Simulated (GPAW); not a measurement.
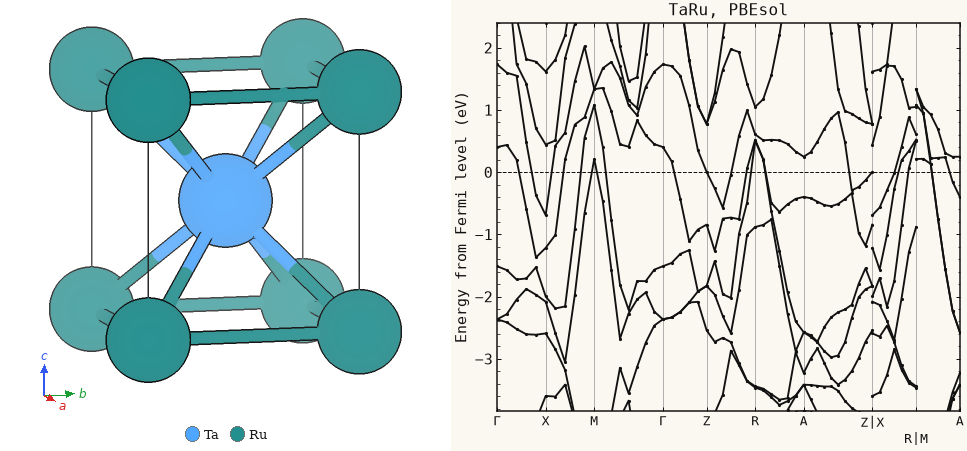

Band structure, beside the structure. Energies are counted from the Fermi level.

Calculation on TaRu, space group P4/mmm, 2 atoms in the cell; a = 3.053 Å, c = 3.389 Å (tetragonal axes).

Computed with GPAW 26.7.0: PBEsol, PAW data sets generated in the run's folder for this functional, no spin polarisation, no spin-orbit coupling, 9×9×8 k mesh, 600 eV cutoff, Fermi-Dirac smearing of 0.05 eV.

Question: Does this material conduct, going by its bands?

Answer: A metal: bands cross the Fermi level along this path.

Question: Which levels at X lie nearest to the Fermi level?

Answer: At X the nearest levels lie 0.69 eV below and 0.44 eV above the Fermi level.

Spin-orbit coupling is left out, which matters for Ta. The cell is at −5 GPa in this functional. Bands are joined in order of energy, so crossings between the computed points show as kinks or gaps.

Timing: the PBEsol band structure behind this (2 atoms in its input) took 53 s of wall time on one thread of Arm Neoverse V2. The host was shared, so the time is rough.
